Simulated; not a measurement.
# GdSi2Ru2 (I4/mmm): notebook, part 2 of 2

### Step 3. Relaxation of cell and atoms, PBEsol, collinear spin, ferromagnetic start

File input.yaml:

```yaml
crystal:
  lattice:
    - [-2.0880941803, 2.0880941803, 4.8035851162]
    - [2.0880941803, -2.0880941803, 4.8035851162]
    - [2.0880941803, 2.0880941803, -4.8035851162]
  atoms:
    - { symbol: Gd, position: [0.0, 0.0, 0.0], spin: 7.0 }
    - { symbol: Ru, position: [0.75, 0.25, 0.5], spin: 1.0 }
    - { symbol: Ru, position: [0.25, 0.75, 0.5], spin: 1.0 }
    - { symbol: Si, position: [0.63350011, 0.63350011, 0.0] }
    - { symbol: Si, position: [0.36649989, 0.36649989, 0.0] }
hamiltonian:
  xc: pbesol
  pseudopotentials: { kind: paw }
magnetization:
  spin_polarized: true
kpoints:
  mp_grid: { grid: [9, 9, 9] }
scf:
  occupations: { method: fermi_dirac, width: 0.05 }
output:
  forces: true
  stress: true
  eigenvalues: true
relax:
  f_tol: 0.01
  max_steps: 40
  cell: { stress_tol: 0.05 }
```

Potentials or basis: built-in PAW.

Launch:

```bash
$ dft run input.yaml --threads 2 --pin off --max-ram 5632MiB --backend cpu --events-out ev --progress --plain --runs-dir out
```

The log of the run:

```text
Warning: RAYON_NUM_THREADS=2 ignored (pool sized by the plan → 2); use --threads N
Engine: dft, x86_64-unknown-linux-gnu
Pseudopotentials: kind: paw
Pseudopotential: Gd, paw, valence charge 18, recommended cutoff 420 eV (normal), Gd.paw
Pseudopotential: Ru, paw, valence charge 16, recommended cutoff 420 eV (normal), Ru.paw
Pseudopotential: Si, paw, valence charge 4, recommended cutoff 420 eV (normal), Si.paw
Functional definition: PBEsol
  exchange = pbesol_x
  correlation = pbesol_c
Crystal: 5 atoms, lattice volume = 83.777 Å³
Basis set: ecut = 420 eV, 1637 PW (Γ), exchange–correlation on 80×80×80 points (8 copies of the dense FFT grid, shifted against one another)
Bands: 41, of which v1, the nominal top of the filled ones, is band 29 counted from 1 (28 counted from 0)
Symmetry: 16 space group operations
Space group: I4/mmm (ITA 139), of the structure as read, at distance tolerance 4.4e-5 Å
Magnetic group: BNS 139.531 (UNI 1191), of the structure as read, at distance tolerance 4.4e-5 Å
k-points: 75 of 729
Non-local potential: Gd, projectors of the file, l = 0: 3, l = 1: 2, l = 2: 2, l = 3: 3
Non-local potential: Ru, projectors of the file, l = 0: 3, l = 1: 2, l = 2: 2, l = 3: 1
Non-local potential: Si, projectors of the file, l = 0: 2, l = 1: 2, l = 2: 2
PAW form: soft (Blöchl's): semilocal exchange-correlation on the pseudo side does not see the compensation charge
PAW frozen core: Gd, regenerated for the run's functional, and the local potential with it (the file was generated under x = pbe(κ = 0.804, μ = 0.2195149727645171), c = pbe(β = 0.06672455060314922))
PAW frozen core: Ru, regenerated for the run's functional, and the local potential with it (the file was generated under x = pbe(κ = 0.804, μ = 0.2195149727645171), c = pbe(β = 0.06672455060314922))
PAW frozen core: Si, regenerated for the run's functional, and the local potential with it (the file was generated under x = pbe(κ = 0.804, μ = 0.2195149727645171), c = pbe(β = 0.06672455060314922))
[... 118 lines left out ...]
  E_nonlocal   = 1034.947227
  E_hartree    = 2148.306888
  E_xc         = -725.781079
  E_vxc        = -831.039166  (∫ρ·V_xc dr)
  E_paw        = -14145.225354  (= ΣΔE_a)
  E_vpaw       = -557.847050  (= ΣTr[D̂ρ^β])
  E_aug_tail   = -0.000364  (compensation charges beyond the density's cutoff)
  E_ewald      = -6274.370272
  E_core_change = 1.230884  (= ΣΔE_core)
  E_smearing   = -0.020199  (= −TS)
  E_closure    = -0.000000  (closes the sum)
  Σ components = -22108.570201   (vs F -22108.570201, Δ=0.00e0)
--- Forces (eV/Å), atoms counted from 1 ---
  atom   1  Gd     0.00000000     0.00000000    -0.00000000
  atom   2  Ru     0.00000000     0.00000000     0.00000000
  atom   3  Ru     0.00000000     0.00000000     0.00000000
  atom   4  Si     0.00000000    -0.00000000    -0.00043020
  atom   5  Si     0.00000000     0.00000000     0.00043020
  max |Σ_I F_I| component: 1.65e-17 eV/Å
--- Stress (GPa, compression-positive) ---
        0.002033      -0.000000       0.000000
       -0.000000       0.002033      -0.000000
       -0.000000      -0.000000      -0.008489
  P = ⅓ Tr σ = -0.0015 GPa (-0.015 kbar)
--- Band table (eV; the first three rows and the last of 150) ---
  k-point 0 ↑: bands = ["-56.1360", "-56.0945", "-28.7330", "-26.3638", "-26.3638", "-26.1364", "-26.1348", "-26.1348", "-26.0806", "-6.1820", "-6.1820", "-6.1017", "5.4834", "8.4629", "10.1498", "11.4887", "11.4887", "11.6668", "11.6976", "11.6976", "11.7164", "11.7904", "11.9777", "12.1880", "12.1880", "14.0070", "14.1802", "14.1802", "15.1206", "15.3546", "15.3638", "15.3638", "15.4220", "15.8302", "17.3325", "18.8445", "19.2928", "19.2928", "20.0558", "20.9033", "22.2147"]
  k-point 1 ↑: bands = ["-56.1335", "-56.0969", "-28.7324", "-26.3679", "-26.3347", "-26.1658", "-26.1329", "-26.1321", "-26.0838", "-6.1969", "-6.1925", "-6.1002", "5.7074", "8.5589", "10.3563", "11.3430", "11.5502", "11.6669", "11.6992", "11.7037", "11.7055", "11.7901", "11.8411", "12.2491", "12.3340", "13.3602", "13.7110", "14.8034", "14.8767", "15.3224", "15.3263", "15.3290", "15.3627", "15.6843", "17.5001", "17.6466", "19.4815", "19.6593", "21.0440", "21.4755", "21.8450"]
  k-point 2 ↑: bands = ["-56.1273", "-56.1029", "-28.7308", "-26.3780", "-26.2604", "-26.2437", "-26.1251", "-26.1241", "-26.0917", "-6.2311", "-6.2189", "-6.0965", "6.2685", "8.7929", "10.5053", "11.3023", "11.6356", "11.6611", "11.6711", "11.6939", "11.7273", "11.7891", "11.8019", "12.4856", "12.5250", "12.6850", "12.9575", "14.5780", "14.9190", "14.9831", "15.0228", "15.0806", "15.4868", "15.6523", "17.1307", "17.7409", "19.6336", "20.3941", "20.8646", "21.5395", "21.9393"]
  k-point 74 ↓: bands = ["-56.1378", "-56.0988", "-26.3585", "-26.3574", "-26.1725", "-26.1427", "-26.1420", "-26.0920", "-25.6533", "-3.9721", "-3.9495", "-3.9487", "6.7632", "7.2271", "10.5252", "11.8880", "11.8932", "12.1508", "13.1001", "13.1963", "13.4688", "13.9093", "15.6142", "15.7528", "15.9796", "16.7714", "16.7887", "16.8407", "16.9254", "17.0046", "17.0053", "17.0709", "17.5678", "17.9091", "18.7890", "19.1284", "19.8232", "20.4166", "20.6734", "20.9608", "21.9464"]
--- Relaxed structure (5 steps of the walk, 5 accepted, 1 SCFs on fresh bases) ---
  F+E_penalty+E_count = -22108.57020071 eV   max|allowed force component| = 4.302e-4 eV/Å   (the final SCF, on the basis selected at the relaxed cell)
  cell:  # Å, volume = 82.0861 Å³
    - [-2.0719405873318224, 2.0719405873318224, 4.7803016159970015]
    - [2.0719405873318224, -2.0719405873318224, 4.7803016159970015]
    - [2.0719405873318224, 2.0719405873318224, -4.7803016159970015]
  atoms:
    - { symbol: Gd, position: [-7.222619914140717e-20, -7.222619914140676e-20, 6.0292484197460835e-34] }
    - { symbol: Ru, position: [0.75, 0.25000000000000006, 0.5] }
    - { symbol: Ru, position: [0.25000000000000006, 0.75, 0.5] }
    - { symbol: Si, position: [0.6319345899465473, 0.6319345899465473, -9.39316816522195e-34] }
    - { symbol: Si, position: [0.36806541005345267, 0.36806541005345267, -3.6733816262048222e-34] }
```

Run time: 9.8 min. Hardware: 2 threads of Intel Xeon at 2.50GHz (Skylake/Cascade Lake), shared host; peak memory 0.74 GiB.

Results:

- Free energy: -22108.5702 eV
- Relaxed volume: 16.42 Å³/atom
- Relaxed cell: a = 5.607 Å, b = 5.607 Å, c = 5.607 Å, α = 136.63°, β = 136.63°, γ = 63.01°
- Space group after relaxing: I4/mmm (No. 139)
- Energy gained by relaxing: 3.5 meV/atom
- Ionic steps: 6
- Pressure after relaxing: 0.0 GPa
- Band gap on the k mesh: none (metal or under the smearing width)
- Net moment: 7.09 μB per cell
- Absolute moment: 7.15 μB per cell
- Site moments: Gd +6.98; Ru -0.00; Si -0.00 μB

The path:
```
step  energy change (eV)  largest force (eV/Å)  volume (Å³)
   1              0.0000                0.0339        83.78
   2             -0.0156                0.0317        81.52
   3             -0.0178                0.0185        82.11
   4             -0.0178                0.0023        82.12
   5             -0.0178                0.0004        82.09
   6             -0.0174                0.0004        82.09
```

Final structure:
```
CELL_PARAMETERS angstrom
-2.07194 2.07194 4.78030
2.07194 -2.07194 4.78030
2.07194 2.07194 -4.78030
ATOMIC_POSITIONS crystal
Gd 0.00000 0.00000 0.00000
Ru 0.75000 0.25000 0.50000
Ru 0.25000 0.75000 0.50000
Si 0.63193 0.63193 0.00000
Si 0.36807 0.36807 0.00000
```

Levels at points of the mesh, in eV from the Fermi level:
Spin up:
```csv
k point,band 30,band 31,band 32,band 33,band 34,band 35
"(0.00, 0.00, 0.00)",-0.49,-0.48,-0.48,-0.42,-0.01,1.49
```
Spin down:
```tsv
k point	band 23	band 24	band 25	band 26	band 27	band 28
(0.00, 0.00, 0.00)	-0.42	-0.26	-0.26	-0.15	0.22	0.81
```

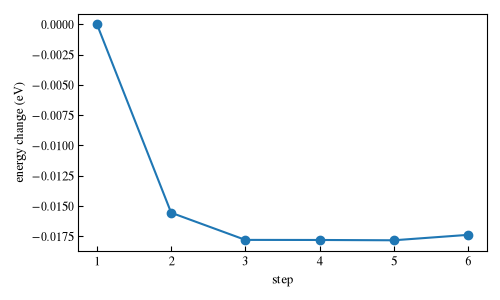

Energy along the run.

Caveat: the plane-wave basis is chosen anew once the cell has moved, so the energies of steps on either side of that aren't comparable; spin-orbit coupling is left out, which moves the levels of the heavy elements; without U or exact exchange the place of the open f shell is unreliable, which can spoil levels, moments and volumes. Zero-point motion and thermal expansion aren't in these numbers.

### Step 4. Relaxation of cell and atoms, PBEsol+D3(BJ), collinear spin, ferromagnetic start

input.yaml: that of step 3 with these lines changed.

```diff
@@ -14,2 +14,3 @@
   pseudopotentials: { kind: paw }
+  dispersion: d3bj
 magnetization:
```

Potentials or basis: built-in PAW.

Launch:

```bash
$ dft run input.yaml --threads 2 --pin off --max-ram 5632MiB --backend cpu --events-out ev --progress --plain --runs-dir out
```

The log of the run:

```text
Warning: RAYON_NUM_THREADS=2 ignored (pool sized by the plan → 2); use --threads N
[... 8 set-up lines as earlier in the session ...]
Crystal: 5 atoms, lattice volume = 83.777 Å³
Basis set: ecut = 420 eV, 1637 PW (Γ), exchange–correlation on 80×80×80 points (8 copies of the dense FFT grid, shifted against one another)
Bands: 41, of which v1, the nominal top of the filled ones, is band 29 counted from 1 (28 counted from 0)
[... 2 set-up lines as earlier in the session ...]
Magnetic group: BNS 139.531 (UNI 1191), of the structure as read, at distance tolerance 4.4e-5 Å
k-points: 75 of 729
[... 11 set-up lines as earlier in the session ...]
Starting moments: Σ|m| = 9 μB on 3 of 5 sites
[... 2 set-up lines as earlier in the session ...]
SCF iter   1: F=—  HF=-22116.248189 eV  |F-HF|=—  |Δ(HF+E_count)|=         —  Δρ=7.93e-2 (↑7.93e-2 ↓5.61e-2)  dr2=2.16e1  dr2_m=2.21e-1  M=7.864 μB ∫|m|=7.989 μB  β_m=0.30  ethr=3.10e-3  ⟨swp⟩=6.7  Hψ=24261  notcnv=0  defer=2
Mixer restart at iter 1: flushing history
preconditioner: auto → Kerker (q_TF=auto, 2.566 Å⁻¹)  [metal: Δε(μ)=0.004 eV  Ē_g=9.026 eV  σ=0.050 eV  W_gap=0.02  n_scr=30 (ndim 8)  ℏωp=25.7 eV  f_vac=0.000  D(μ)=4.63/eV (n_scr^D=36)]
spin=Collinear: Kerker preconditioning applied to the charge; magnetization (m = ρ↑ − ρ↓) channel mixes plain (no charge-response kernel on spin).
SCF iter   2: F=—  HF=-22111.712404 eV  |F-HF|=—  |Δ(HF+E_count)|=    4.54e0  Δρ=4.47e-2 (↑4.47e-2 ↓2.90e-2)  dr2=5.83e0  dr2_m=1.39e-1  M=7.759 μB ∫|m|=7.892 μB  β_m=0.46  ethr=3.10e-3  ⟨swp⟩=3.0  Hψ=13683  notcnv=0  defer=276
SCF iter   3: F=—  HF=-22110.224661 eV  |F-HF|=—  |Δ(HF+E_count)|=    1.49e0  Δρ=1.74e-2 (↑9.99e-3 ↓1.74e-2)  dr2=2.37e-1  dr2_m=7.96e-2  M=7.467 μB ∫|m|=7.605 μB  β_m=0.73  ethr=3.10e-3  ⟨swp⟩=3.2  Hψ=12991  notcnv=0  defer=274
SCF iter   4: F=—  HF=-22110.888866 eV  |F-HF|=—  |Δ(HF+E_count)|=         —  Δρ=1.65e-2 (↑7.39e-3 ↓1.65e-2)  dr2=2.78e-1  dr2_m=8.64e-2  M=7.084 μB ∫|m|=7.164 μB  β_m=0.73  ethr=4.09e-4  ⟨swp⟩=2.9  Hψ=12891  notcnv=0  defer=283
Mixer restart at iter 4: flushing history
[... 107 lines left out ...]
basis re-selected at this cell: Δ(F+E_penalty+E_count) = +1.107e-3 eV, ΔP = -0.000 GPa vs the last step (what re-selecting the basis moved, of the pressure what is left beyond the Pulay correction that the steps carried, after the strain that the cell walked since its last selection, with what the two solves' SCF thresholds leave and, on support functions, any second-order correction that the steps lacked; it is no measure of the basis error at this ecutwfc). This SCF's stress stands 3.48e-3 GPa from its target on what of the cell is left free (relax.cell.stress_tol is 5.00e-2 GPa) and its largest allowed force component is 1.05e-4 eV/Å (relax.f_tol is 1.00e-2 eV/Å): within both
SCF converged after 10 iterations
Magnetization: 7.0892 μB (32.5446 up, 25.4554 down)
Absolute magnetization: 7.1453 μB (∫|ρ↑−ρ↓|, with the PAW one-centre terms)
Spin contamination: 0.0489 ħ² per cell (⟨S²⟩ above its minimum at these occupations)
Per-site moments (μB) at R_I (Å): [(6.979000294410634, 1.290092673198103), (-0.0035130444032788386, 0.9665744356903498), (-0.0035130444032789045, 0.9665744356903498), (-0.003920395278438125, 0.9665744356903498), (-0.003920395278438222, 0.9665744356903498)]
Free energy (F): -22111.132996 eV
Harris-Foulkes:  -22111.132996 eV  (|F-HF|=7.28e-12)
Internal energy: -22111.112833 eV  (E = F + TS)
E sigma→0 (E₀):  -22111.122914 eV
Entropy (-TS):   -0.020164 eV (-4.033 meV/atom)
Fermi energy:    16.431607 eV
--- Per-component energies (eV) ---
  E_band       = -171.347835
  E_kinetic    = 1530.871142
  E_local      = -5567.164185  (includes V_loc(G=0)·N_el)
  E_nonlocal   = 1035.120270
  E_hartree    = 2110.648497
  E_xc         = -727.704541
  E_vxc        = -833.555506  (∫ρ·V_xc dr)
  E_paw        = -14145.290743  (= ΣΔE_a)
  E_vpaw       = -557.916239  (= ΣTr[D̂ρ^β])
  E_aug_tail   = -0.000376  (compensation charges beyond the density's cutoff)
  E_ewald      = -6346.219685
  E_disp       = -2.604096  (pairwise vdW)
  E_core_change = 1.230884  (= ΣΔE_core)
  E_smearing   = -0.020164  (= −TS)
  E_closure    = 0.000000  (closes the sum)
  Σ components = -22111.132996   (vs F -22111.132996, Δ=0.00e0)
--- Forces (eV/Å), atoms counted from 1 ---
  atom   1  Gd    -0.00000000     0.00000000     0.00000000
  atom   2  Ru    -0.00000000    -0.00000000     0.00000000
  atom   3  Ru    -0.00000000    -0.00000000     0.00000000
  atom   4  Si     0.00000000     0.00000000    -0.00010539
  atom   5  Si     0.00000000     0.00000000     0.00010539
  max |Σ_I F_I| component: 4.42e-17 eV/Å
--- Stress (GPa, compression-positive) ---
        0.002161       0.000000       0.000000
        0.000000       0.002161       0.000000
        0.000000       0.000000      -0.003483
  P = ⅓ Tr σ = 0.0003 GPa (0.003 kbar)
--- Band table (eV; the first three rows and the last of 150) ---
  k-point 0 ↑: bands = ["-55.5550", "-55.5079", "-28.0333", "-25.8001", "-25.8001", "-25.5687", "-25.5474", "-25.5474", "-25.5064", "-5.4998", "-5.4998", "-5.4259", "5.9063", "8.9744", "10.5618", "12.0755", "12.0755", "12.3475", "12.3808", "12.3808", "12.4076", "12.4323", "12.4842", "12.7825", "12.7825", "14.6824", "14.7751", "14.7751", "15.6983", "15.9042", "15.9311", "15.9311", "15.9486", "16.4459", "18.0128", "19.4774", "19.8800", "19.8800", "20.7341", "21.7497", "23.0444"]
  k-point 1 ↑: bands = ["-55.5522", "-55.5106", "-28.0326", "-25.8046", "-25.7680", "-25.5817", "-25.5648", "-25.5444", "-25.5099", "-5.5170", "-5.5115", "-5.4243", "6.1385", "9.0796", "10.7771", "11.8548", "12.1673", "12.3467", "12.3820", "12.3883", "12.3922", "12.4354", "12.4846", "12.8192", "12.8602", "13.9523", "14.2988", "15.3610", "15.5194", "15.8803", "15.9066", "15.9091", "15.9202", "16.2657", "18.1808", "18.2273", "20.1431", "20.2644", "21.8259", "22.3149", "22.6247"]
  k-point 2 ↑: bands = ["-55.5451", "-55.5175", "-28.0309", "-25.8160", "-25.6860", "-25.6677", "-25.5549", "-25.5367", "-25.5187", "-5.5561", "-5.5410", "-5.4204", "6.7141", "9.3359", "10.9478", "11.7746", "12.3097", "12.3327", "12.3494", "12.3780", "12.4120", "12.4564", "12.4847", "13.0119", "13.0853", "13.1941", "13.5152", "15.1320", "15.5013", "15.5442", "15.5520", "15.6546", "16.1770", "16.1960", "17.7231", "18.4333", "20.3013", "21.0600", "21.6964", "22.3594", "22.7677"]
  k-point 74 ↓: bands = ["-55.5559", "-55.5117", "-25.7935", "-25.7922", "-25.6044", "-25.5554", "-25.5546", "-25.5170", "-24.9563", "-3.2974", "-3.2904", "-3.2716", "7.1748", "7.7836", "10.9786", "12.3619", "12.3635", "12.6144", "13.5929", "13.7280", "14.0018", "14.4300", "16.2328", "16.3534", "16.6033", "17.4432", "17.4702", "17.5263", "17.6163", "17.6951", "17.7011", "17.7639", "18.2336", "18.5568", "19.4748", "19.7350", "20.4775", "21.1433", "21.4001", "21.8913", "22.7412"]
--- Relaxed structure (6 steps of the walk, 6 accepted, 1 SCFs on fresh bases) ---
  F+E_penalty+E_count = -22111.13299627 eV   max|allowed force component| = 1.054e-4 eV/Å   (the final SCF, on the basis selected at the relaxed cell)
  cell:  # Å, volume = 79.5435 Å³
    - [-2.0528035658455157, 2.0528035658455157, 4.718998809843609]
    - [2.0528035658455157, -2.0528035658455157, 4.718998809843609]
    - [2.0528035658455157, 2.0528035658455157, -4.718998809843609]
  atoms:
    - { symbol: Gd, position: [7.053339759946853e-23, 7.053339760025549e-23, 1.6092872699909816e-33] }
    - { symbol: Ru, position: [0.7499999999999999, 0.25000000000000006, 0.49999999999999994] }
    - { symbol: Ru, position: [0.25000000000000006, 0.7499999999999999, 0.49999999999999994] }
    - { symbol: Si, position: [0.630283677916261, 0.630283677916261, -8.971323040679075e-34] }
    - { symbol: Si, position: [0.3697163220837389, 0.3697163220837389, -3.5103161511668486e-34] }
```

It took 8.9 min on 2 threads of Intel Xeon at 2.50GHz (Skylake/Cascade Lake), shared host; peak memory 0.73 GiB.

What came out:

```
Free energy                : -22111.1330 eV
Relaxed volume             : 15.91 Å³/atom
Relaxed cell               : a = 5.540 Å, b = 5.540 Å, c = 5.540 Å, α = 136.51°, β = 136.51°, γ = 63.20°
Space group after relaxing : I4/mmm (No. 139)
Energy gained by relaxing  : 22.2 meV/atom
Ionic steps                : 7
Pressure after relaxing    : 0.0 GPa
Band gap on the k mesh     : none (metal or under the smearing width)
Net moment                 : 7.09 μB per cell
Absolute moment            : 7.15 μB per cell
Site moments               : Gd +6.98; Ru -0.00; Si -0.00 μB
```

Step by step:
| step | energy change (eV) | largest force (eV/Å) | volume (Å³) |
| --- | --- | --- | --- |
| 1 | 0.0000 | 0.0393 | 83.78 |
| 2 | -0.0965 | 0.0492 | 78.09 |
| 3 | -0.1119 | 0.0333 | 79.69 |
| 4 | -0.1121 | 0.0169 | 79.55 |
| 5 | -0.1121 | 0.0017 | 79.56 |
| 6 | -0.1121 | 0.0000 | 79.54 |
| 7 | -0.1110 | 0.0001 | 79.54 |

Final structure:
```yaml
crystal:
  lattice:
    - [-2.05280, 2.05280, 4.71900]
    - [2.05280, -2.05280, 4.71900]
    - [2.05280, 2.05280, -4.71900]
  atoms:
    - { symbol: Gd, position: [0.00000, 0.00000, 0.00000] }
    - { symbol: Ru, position: [0.75000, 0.25000, 0.50000] }
    - { symbol: Ru, position: [0.25000, 0.75000, 0.50000] }
    - { symbol: Si, position: [0.63028, 0.63028, 0.00000] }
    - { symbol: Si, position: [0.36972, 0.36972, 0.00000] }
```

Levels at points of the mesh, in eV from the Fermi level:
Spin up:
```
           k point  band 28  band 29  band 30  band 31  band 32  band 33  band 34  band 35  band 36  band 37
(0.00, 0.00, 0.00)    -1.66    -0.73    -0.53    -0.50    -0.50    -0.48     0.01     1.58     3.05     3.45
```
Spin down:
```
           k point  band 22  band 23  band 24  band 25  band 26  band 27  band 28  band 29
(0.00, 0.00, 0.00)    -1.03    -0.46    -0.27    -0.27    -0.15     0.18     0.88     0.88
```

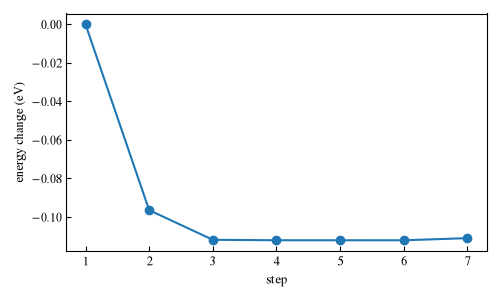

Energy along the run.

Caveat: the plane-wave basis is chosen anew once the cell has moved, so the energies of steps on either side of that aren't comparable; spin-orbit coupling is left out, which moves the levels of the heavy elements; without U or exact exchange the place of the open f shell is unreliable, which can spoil levels, moments and volumes. Zero-point motion and thermal expansion aren't in these numbers.

### Step 5. Overview

```csv
task,level,spin,cell,k mesh,gap on the mesh (eV),pressure (GPa),moment (μB),V0 (Å³/atom)
single point,PBEsol,"non-collinear, random start",as given,7 × 7 × 7,none,-3.1,7.08,-
relaxation of cell and atoms,PBEsol,"collinear, ferromagnetic start",relaxed,9 × 9 × 9,none,0.0,7.09,16.42
relaxation of cell and atoms,PBEsol+D3(BJ),"collinear, ferromagnetic start",relaxed,9 × 9 × 9,none,0.0,7.09,15.91
```

Alike in all rows: potentials or basis built-in PAW; cutoff (eV) 420; smearing fermi-dirac 0.05 eV.

Caveats: spin-orbit coupling is left out, which moves the levels of the heavy elements; without U or exact exchange the place of the open f shell is unreliable, which can spoil levels, moments and volumes; the plane-wave basis is chosen anew once the cell has moved, so the energies of steps on either side of that aren't comparable (some runs).

Total energies depend on the potentials used, so only differences within one code and one set of settings carry meaning.
